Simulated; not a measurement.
# Run report: BaMn2Bi2, band-structure calculation

BaMn2Bi2 (5 atoms in the cell), computed with DFT PBE, scalar-relativistic, plane waves, PAW, spin-polarised.

The structure derives from a Materials Project entry. Figures and captions count atoms from 1; the log counts them from 0 in places.

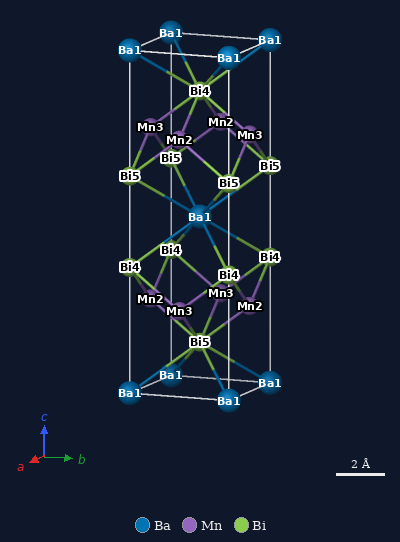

**Figure 1.** The input geometry (ball-and-stick view of the cell 2 times as large as that of the calculation, set on its symmetry axes, seen slightly off an axis; atoms are numbered from 1 in the order of the input).

**Results in brief**

```json
{"quantity": "outcome", "value": "converged"}
{"quantity": "space group (tolerance 0.01 Å)", "value": "I4/mmm (139)"}
{"quantity": "electrons treated", "value": "70"}
{"quantity": "free energy", "value": "−38541.3523 eV"}
{"quantity": "Fermi energy", "value": "10.510 eV"}
{"quantity": "gap on the k-point mesh", "value": "0.17 eV"}
{"quantity": "gap on the band path", "value": "0.17 eV"}
{"quantity": "net moment of the cell", "value": "0.00 μB"}
{"quantity": "integrated absolute moment", "value": "8.59 μB"}
{"quantity": "pressure", "value": "0.00 GPa"}
{"quantity": "largest force (length of the vector)", "value": "under 0.001 eV/Å"}
{"quantity": "hardware", "value": "4 threads of Arm Neoverse V1, 24 GiB of memory available, shared host"}
{"quantity": "wall time", "value": "8.1 min (CPU time 32 min)"}
{"quantity": "peak memory", "value": "4.6 GiB"}
```

The program warns: the state was not tested for a lower one. Spin–orbit coupling is left out, which matters for Bi.

**Input file**
```yaml
crystal:
  lattice:
    - [-2.2400677867, 2.2400677867, 7.2754789631]
    - [2.2400677867, -2.2400677867, 7.2754789631]
    - [2.2400677867, 2.2400677867, -7.2754789631]
  atoms:
    - { symbol: Ba, position: [0.0, 0.0, 0.0] }
    - { symbol: Mn, position: [0.25, 0.75, 0.5], spin: 4.28 }
    - { symbol: Mn, position: [0.75, 0.25, 0.5], spin: -4.28 }
    - { symbol: Bi, position: [0.3666620866, 0.3666620866, 0.0] }
    - { symbol: Bi, position: [0.6333379134, 0.6333379134, 0.0] }
basis:
  ecutwfc: 420
  ecutrho_ratio: 4
kpoints:
  mp_grid: { grid: [12, 12, 12] }
  band_path:
    path:
      - [[0.0, 0.0, 0.0], [0.0, 0.0, 0.5], [0.25, 0.25, 0.25], [0.0, 0.5, 0.0], [0.0, 0.0, 0.0], [0.5, 0.5, -0.5], [0.2736995, 0.7263005, -0.2736995]]
      - [[-0.2736995, 0.2736995, 0.2736995], [0.0, 0.0, 0.0]]
      - [[0.0, 0.0, 0.5], [-0.047399, 0.047399, 0.5]]
      - [[0.5, 0.5, -0.047399], [0.5, 0.5, -0.5]]
    npoints: 14
hamiltonian:
  xc: pbe
scf:
  occupations: { method: gaussian, width: 0.05 }
  lower_state_search: "off"
  n_extra_bands: 31
output:
  forces: true
  stress: true
  eigenvalues: true
  populations: true
  dos: { projected: true, de: 0.02, nscf_kmesh: { grid: [18, 18, 18] } }
  bader: true
magnetization:
  spin_polarized: true
checkpoint:
  read: start.run
  write: ck
  compress: false
  write_wavefunctions: false
  write_every: 100000
```

Run as:
```bash
dft run input.yaml --threads 4 --pin off --max-ram 10240MiB --backend cpu --events-out ev --progress --plain --runs-dir out
```

**What the program printed**
```
Warning: checkpoint.read: spin seed differs: saved 62abc3809f32…, current 6ff09e757bf5…; the loaded state replaces the seed-built initial guess (but the starting_ns of a DFT+U solve that opens without the state's occupation matrices), so the run may converge into the producing seed's basin, or, where the symmetry group that follows from this deck's starting moments and starting_ns does not hold the saved magnetisation, lose that magnetisation at its first build. Where atoms have moved since the state was saved, this difference can also decide whether moments are moved with them. A self-consistent run of this deck without the state starts from its starting moments and, under a DFT+U term, its starting_ns
basis.fft_grid_basis auto: the FFT boxes are laid along the combinations [[1, 0, 1], [0, 1, 1], [0, 0, 1]] of the cell's own vectors, 4.480, 4.480 and 7.935 Å long. The dense box has 30×30×54 points. Along the cell's own vectors, as sized, it would have 54×54×54, 3.24 times as many. Of the 8 symmetry operations that the crystal satisfies within crystal.symmetry.tolerance (time reversal apart; of a slab, those that keep its plane) the dense box along the cell's own vectors carries 8, and the one as laid loses 6 of those. basis.fft_grid_basis: typed keeps the cell's own vectors: state it where this run's energies or levels are differenced outside the engine with another run's, or held beside a run that keeps those vectors.
scf.n_extra_bands = 31 over 35 filled bands (N_el = 70.0): the run solves 66 bands
Engine: dft, aarch64-unknown-linux-gnu
Pseudopotentials: kind: paw
Pseudopotential: Ba, paw, valence charge 10, recommended cutoff 420 eV (normal), Ba.paw
Pseudopotential: Mn, paw, valence charge 15, recommended cutoff 420 eV (normal), Mn.paw
Pseudopotential: Bi, paw, valence charge 15, recommended cutoff 420 eV (normal), Bi.paw
Functional definition: PBE
  parameter kappa = 0.804
  parameter beta = 0.06672455060314922
  exchange = pbe_x(kappa = kappa, mu = beta*pi^2/3)
  correlation = pbe_c(beta = beta)
Crystal: 5 atoms, lattice volume = 146.031 Å³
Basis set: ecut = 420 eV, 2849 PW (Γ), FFT grids on a1+a3, a2+a3, a3, exchange–correlation on 60×60×108 points (8 copies of the dense FFT grid, shifted against one another)
Bands: 66, of which v1, the nominal top of the filled ones, is band 35 counted from 1 (34 counted from 0)
Symmetry: 8 space group operations
Space group: I-4m2 (ITA 119), of the structure as read, at distance tolerance 5.3e-5 Å
Magnetic group: BNS 139.538 (UNI 1198), of the structure as read, at distance tolerance 5.3e-5 Å
k-points: 163 of 1728 (time reversal used)
Non-local potential: Ba, projectors of the file, l = 0: 3, l = 1: 2, l = 2: 2, l = 3: 2
Non-local potential: Mn, projectors of the file, l = 0: 3, l = 1: 2, l = 2: 3, l = 3: 1
Non-local potential: Bi, projectors of the file, l = 0: 2, l = 1: 2, l = 2: 2, l = 3: 2
PAW form: soft (Blöchl's): semilocal exchange-correlation on the pseudo side does not see the compensation charge
PAW one-centre angular grid: Ba, 194 points (default); XC on 64 Gauss nodes
PAW one-centre angular grid: Mn, 590 points (default); XC on 64 Gauss nodes
PAW one-centre angular grid: Bi, 590 points (default); XC on 64 Gauss nodes
Initial density: read from a saved state, or passed on in memory by an earlier SCF of this step, an earlier step, the calling program or the single point that the run made first
Stability of the state it starts from, as read at its close in the collinear treatment: not read negative (Ritz values of 1 − χ₀K, real part plus size of imaginary part, from 0.82 to 1.1, by its mixing steps under the symmetry group of the SCF that read it); its run was given moments
Starting moments: Σ|m| = 8.56 μB on 2 of 5 sites; this step starts from the density that it was given
Initial wavefunctions: pseudopotential atomic-orbital guess
Functional: x = pbe(κ = 0.804, μ = 0.2195149727645171), c = pbe(β = 0.06672455060314922)
iter 1 solved again at ethr=1.47e-5 eV; its pass at ethr=3.10e-3 eV (dr2=1.03e-2 eV) is discarded
SCF iter   1: F=—  HF=-38541.352295 eV  |F-HF|=—  |Δ(HF+E_count)|=         —  Δρ=3.64e-6 (↑3.61e-6 ↓3.64e-6)  dr2=2.12e-8  dr2_m=4.99e-11  M=0.000 μB ∫|m|=8.587 μB  β_m=0.30  ethr=1.47e-5  ⟨swp⟩=7.7  Hψ=169879  notcnv=0  defer=47
eigensolver tolerance schedule: the retry pair's looser diagonalisation over-reported the residual by 486227.60 of it (diagonalisation noise at an unbounded share of the residual, at the tolerance the schedule requests for it); recorded, not acted on — ethr = c·dr2/N_el stays at c = 1.0e-1
preconditioner: auto → Resta (q_TF=auto, 2.414 Å⁻¹)  ε∞=3.3  [insulator: Δε(μ)=0.173 eV  Ē_g=11.485 eV  σ=0.050 eV  W_gap=0.99  n_scr=32 (ndim 8)  ℏωp=17.4 eV  f_vac=0.000  D(μ)=0.00/eV (n_scr^D=0)  ε∞_Penn≈3.3]
spin=Collinear: Resta preconditioning applied to the charge; magnetization (m = ρ↑ − ρ↓) channel mixes plain (no charge-response kernel on spin).
SCF iter   2: F=—  HF=-38541.352296 eV  |F-HF|=—  |Δ(HF+E_count)|=   3.80e-7  Δρ=1.09e-6 (↑1.08e-6 ↓1.09e-6)  dr2=2.37e-9  dr2_m=3.84e-11  M=0.000 μB ∫|m|=8.587 μB  β_m=0.26  ethr=3.02e-11  ⟨swp⟩=12.6  Hψ=139371  notcnv=0
SCF iter   3: F=-38541.352296 eV  HF=-38541.352296 eV  |F-HF|=6.18e-10  |Δ(HF+E_count)|=  3.57e-10  Δρ=8.38e-7 (↑8.30e-7 ↓8.38e-7)  dr2=1.20e-9  dr2_m=1.13e-11  M=-0.000 μB ∫|m|=8.587 μB  ethr=3.39e-12  ⟨swp⟩=1.0  Hψ=45290  notcnv=0
SCF 1 converged in 3 iterations: F = -38541.352296 eV  dr2 = 1.20e-9
  greatest PAW one-centre occupation: 1.002 electrons in one spin orbital (limit 2), on the Mn atom at site 2 (counted from 0), in its partial waves of l = 1
NSCF: frozen V_eff on 130 k-points
NSCF: frozen V_eff on 480 k-points
SCF converged after 3 iterations
Magnetization: -0.0000 μB (35.0000 up, 35.0000 down)
Absolute magnetization: 8.5912 μB (∫|ρ↑−ρ↓|, with the PAW one-centre terms)
Spin contamination: 4.3047 ħ² per cell (⟨S²⟩ above its minimum at these occupations)
Per-site moments (μB) at R_I (Å): [(6.032168173036334e-9, 1.5323784587903566), (3.892929907096632, 1.1593791588967413), (-3.892929948264552, 1.1593791588967413), (1.3192043111183358e-8, 1.1593791588967415), (1.319204265533779e-8, 1.1593791588967413)]
Free energy (F): -38541.352296 eV
Harris-Foulkes:  -38541.352296 eV  (|F-HF|=6.18e-10)
Internal energy: -38541.352290 eV  (E = F + TS)
E sigma→0 (E₀):  -38541.352293 eV
Entropy (-TS):   -0.000006 eV (-0.001 meV/atom)
Fermi energy:    10.509953 eV
--- Per-component energies (eV) ---
  E_band       = -844.473288
  E_kinetic    = 1377.798860
  E_local      = -9541.985294  (includes V_loc(G=0)·N_el)
  E_nonlocal   = 1672.627269
  E_hartree    = 3789.660285
  E_xc         = -692.432527
  E_vxc        = -708.244678  (∫ρ·V_xc dr)
  E_paw        = -29165.083274  (= ΣΔE_a)
  E_vpaw       = -1223.989881  (= ΣTr[D̂ρ^β])
  E_aug_tail   = -0.000892  (compensation charges beyond the density's cutoff)
  E_ewald      = -5981.936716
  E_smearing   = -0.000006  (= −TS)
  E_closure    = 0.000000  (closes the sum)
  Σ components = -38541.352296   (vs F -38541.352296, Δ=0.00e0)
--- Forces (eV/Å), atoms counted from 1 ---
  atom   1  Ba     0.00000000     0.00000000     0.00000000
  atom   2  Mn    -0.00000000     0.00000000     0.00000000
  atom   3  Mn     0.00000000     0.00000000     0.00000000
  atom   4  Bi    -0.00000000     0.00000000    -0.00001596
  atom   5  Bi     0.00000000     0.00000000     0.00001596
  max |Σ_I F_I| component: 1.39e-17 eV/Å
--- Stress (GPa, compression-positive) ---
        0.000660       0.000000      -0.000000
        0.000000       0.000660       0.000000
       -0.000000       0.000000       0.010573
  P = ⅓ Tr σ = 0.0040 GPa (0.040 kbar)
--- Band table (eV; the first three rows and the last of 326) ---
  k-point 0 ↑: bands = ["-70.9264", "-66.8157", "-39.7258", "-39.6564", "-39.6564", "-35.6592", "-35.6362", "-35.6362", "-18.1353", "-11.7788", "-11.7788", "-11.7768", "-11.7723", "-11.7675", "-11.7675", "-11.7501", "-11.7445", "-11.7405", "-11.7260", "-3.4145", "-3.2579", "-3.2579", "-0.9595", "0.1012", "5.7552", "7.2838", "7.2838", "7.2882", "7.6776", "7.8876", "8.8668", "8.8668", "10.1792", "10.1792", "10.4239", "10.8266", "10.9491", "11.5619", "11.6386", "12.2703", "12.5836", "12.5836", "13.4903", "13.8878", "14.0521", "14.1398", "14.3503", "14.3503", "16.4513", "16.7248", "16.7248", "16.8813", "17.0983", "17.3295", "17.3639", "17.4034", "17.4034", "17.5778", "17.5778", "19.2142", "19.2142", "20.1291", "20.4570", "20.4570", "20.5774", "20.8471"]
  k-point 1 ↑: bands = ["-70.9264", "-66.8157", "-39.7258", "-39.6564", "-39.6564", "-35.6591", "-35.6362", "-35.6362", "-18.1334", "-11.7792", "-11.7789", "-11.7756", "-11.7712", "-11.7679", "-11.7674", "-11.7496", "-11.7449", "-11.7411", "-11.7254", "-3.4008", "-3.2942", "-3.2736", "-0.8771", "0.0918", "5.8598", "7.1956", "7.2806", "7.3312", "7.6479", "7.8689", "8.6421", "8.8278", "9.7857", "9.8796", "10.4130", "11.0307", "11.0372", "11.5618", "11.7993", "12.3284", "12.6204", "12.6912", "13.5724", "13.6952", "14.0046", "14.3208", "14.4734", "15.1287", "16.0969", "16.2347", "16.4333", "16.8366", "17.0281", "17.2002", "17.2231", "17.4959", "17.7263", "17.7565", "17.9477", "18.5600", "19.2414", "20.4950", "20.6240", "20.7920", "20.8436", "21.1218"]
  k-point 2 ↑: bands = ["-70.9264", "-66.8157", "-39.7258", "-39.6564", "-39.6564", "-35.6591", "-35.6363", "-35.6363", "-18.1283", "-11.7804", "-11.7791", "-11.7724", "-11.7688", "-11.7685", "-11.7670", "-11.7482", "-11.7457", "-11.7426", "-11.7237", "-3.3736", "-3.3656", "-3.3161", "-0.6731", "0.0758", "6.0993", "6.9852", "7.3088", "7.4215", "7.4410", "7.8248", "8.3166", "8.6751", "9.2861", "9.4211", "10.3859", "11.0567", "11.2275", "11.5794", "11.7393", "12.4266", "12.7175", "12.8567", "13.5243", "13.6599", "13.9244", "15.1395", "15.2318", "15.2907", "15.7412", "15.9536", "16.2614", "16.4366", "17.0495", "17.3076", "17.5103", "17.8346", "17.8423", "18.0846", "18.1581", "18.3241", "19.2509", "20.4352", "20.9278", "21.0509", "21.4880", "21.6195"]
  k-point 162 ↓: bands = ["-70.9264", "-66.8158", "-39.7258", "-39.6564", "-39.6564", "-35.6592", "-35.6362", "-35.6362", "-18.1353", "-11.7810", "-11.7810", "-11.7769", "-11.7726", "-11.7653", "-11.7653", "-11.7505", "-11.7436", "-11.7414", "-11.7251", "-3.4400", "-3.2580", "-3.2580", "-0.5068", "-0.4190", "6.6874", "6.8100", "7.2525", "7.2525", "7.6777", "8.3003", "8.8217", "8.9456", "8.9456", "10.1758", "10.1758", "10.6283", "10.7101", "11.5628", "11.7313", "12.4578", "12.4578", "12.9131", "13.9611", "14.0431", "14.2052", "14.8065", "14.8274", "15.0700", "15.0700", "15.2889", "15.2889", "17.1105", "17.2860", "17.2965", "17.2965", "17.7981", "17.9685", "17.9685", "18.0038", "20.2970", "20.4927", "20.4927", "21.0311", "21.5313", "21.7344", "21.7344"]
--- Löwdin populations: 5 sites ---
  site symbol       q [e]    m [muB]
     0     Ba      8.3982     0.0000
     1     Mn     14.2707     4.1082
     2     Mn     14.2707    -4.1082
     3     Bi     16.1726     0.0000
     4     Bi     16.1726     0.0000
  spilling = 0.010216 (of n_electrons = 70.000000)
--- Bader charges: 5 sites ---
  site symbol  charge [e]  shift [e]    m [muB]
     0     Ba      1.2561     0.0000     0.0000
     1     Mn      0.4449     0.0004     4.0851
     2     Mn      0.4449     0.0004    -4.0851
     3     Bi     -1.0730     0.0004     0.0000
     4     Bi     -1.0730     0.0004     0.0000
  estimated error of the sums over rays = 3.9e-4 e
```

**File bader_charges.tsv**
```
# site	symbol	x_ang	y_ang	z_ang	partial_charge_e	electrons	volume_ang3	relative_density_drop	shared_charge_e	partial_wave_shift_e	spin_moment_mub
# quadrature_error_electrons = 3.9e-4
0	Ba	0.0000	0.0000	0.0000	1.25614	54.74386	30.33	-	1.25614	0.00000	0.00000
1	Mn	2.2401	0.0000	3.6377	0.44495	24.55505	18.13	-	0.44495	0.00037	4.08509
2	Mn	0.0000	2.2401	3.6377	0.44493	24.55507	18.13	-	0.44493	0.00037	-4.08509
3	Bi	0.0000	0.0000	5.3353	-1.07301	84.07301	39.72	-	-1.07301	0.00037	0.00000
4	Bi	0.0000	0.0000	9.2157	-1.07301	84.07301	39.72	-	-1.07301	0.00037	0.00000
```

**File populations.tsv**
```
# site	symbol	l	j	q_up	q_dn
# orbitals = lowdin
# n_electrons = 70.000000
# spilling = 0.010216
0	Ba	0_5S	-	0.986590	0.986590
0	Ba	0_6S	-	0.223314	0.223314
0	Ba	1_5P	-	2.989189	2.989189
1	Mn	0_3S	-	0.999471	0.999627
1	Mn	0_4S	-	0.349919	0.264187
1	Mn	1_3P	-	2.999126	2.998585
1	Mn	2_3D	-	4.840964	0.818863
2	Mn	0_3S	-	0.999627	0.999471
2	Mn	0_4S	-	0.264187	0.349919
2	Mn	1_3P	-	2.998585	2.999126
2	Mn	2_3D	-	0.818863	4.840964
3	Bi	0_6S	-	0.917718	0.917718
3	Bi	1_6P	-	2.171320	2.171320
3	Bi	2_5D	-	4.997266	4.997266
4	Bi	0_6S	-	0.917718	0.917718
4	Bi	1_6P	-	2.171320	2.171320
4	Bi	2_5D	-	4.997266	4.997266
```

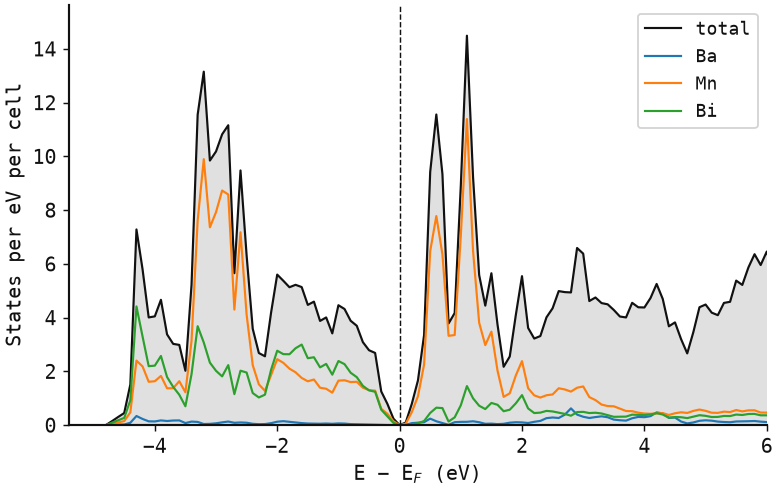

**Figure 2.** Density of states (projected on Löwdin-orthogonalised atomic shells), with energies from the Fermi level.

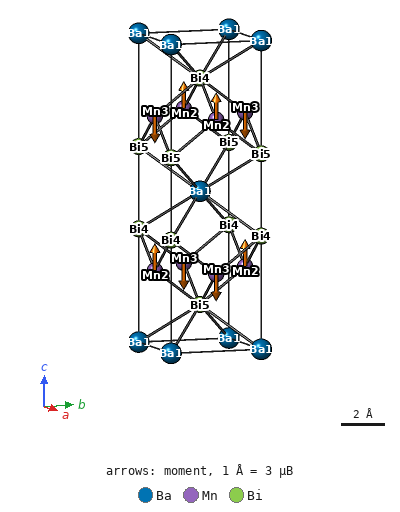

**Figure 3.** Magnetic moments of the sites as orange arrows (ball-and-stick view of the cell 2 times as large as that of the calculation, set on its symmetry axes, seen slightly off an axis; atoms are numbered from 1 in the order of the input); small moments hardly show. The run is collinear, so the axis drawn is arbitrary. Site moments: Mn3 (−3.89 μB); Mn2 (3.89 μB). They are counted near the atoms and needn't add up to the moment of the cell.

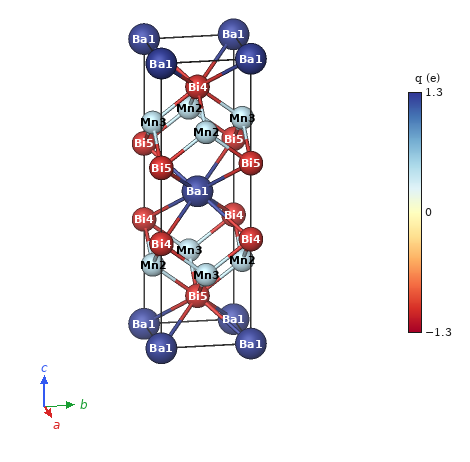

**Figure 4.** Bader charges, as the colour of each atom (ball-and-stick view of the cell 2 times as large as that of the calculation, set on its symmetry axes, seen slightly off an axis; atoms are numbered from 1 in the order of the input). By element: Ba +1.26, Mn +0.44 to +0.45 and Bi −1.07 e.
